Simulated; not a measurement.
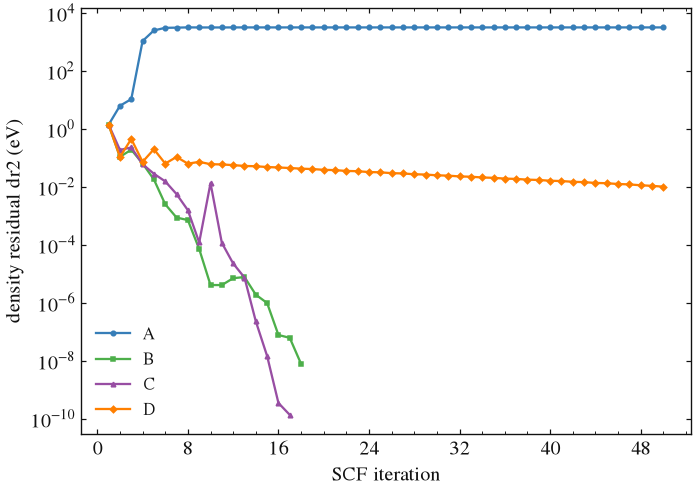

Convergence of one system under several settings.
System: YbZn (Pm-3m, 2 atoms in the cell).
Method: DFT, PBE+U, PAW, plane waves, scalar-relativistic; cutoff 420 eV, 9×9×9 k-mesh, Fermi–Dirac smearing of 0.1 eV, collinear spins, U = 4.9 eV on Yb f.

A: linear mixing, beta 0.7, Kerker
B: Broyden, beta 0.3, preconditioner kerker_dos
C: default SCF settings
D: linear mixing, beta 0.4, Kerker

### Which runs converged, and in how many iterations?

Run C converged in 17 iterations. Run B converged in 18 iterations. Run A stopped unconverged after 50 (the residual grew by about 3 orders of magnitude and ended in a two-step oscillation of the energy, not drawn). Run D stopped unconverged after 50 (slow but unfinished convergence).

The converged runs agree in energy within 1 meV per atom.

Time and hardware: 4 timed runs behind this (inputs of 2 atoms; 2 unconverged or failed) lasted 6.5 to 77 s of wall time each, on 2 threads of Arm Neoverse V1. The hosts were shared with other jobs. The program was a development build.
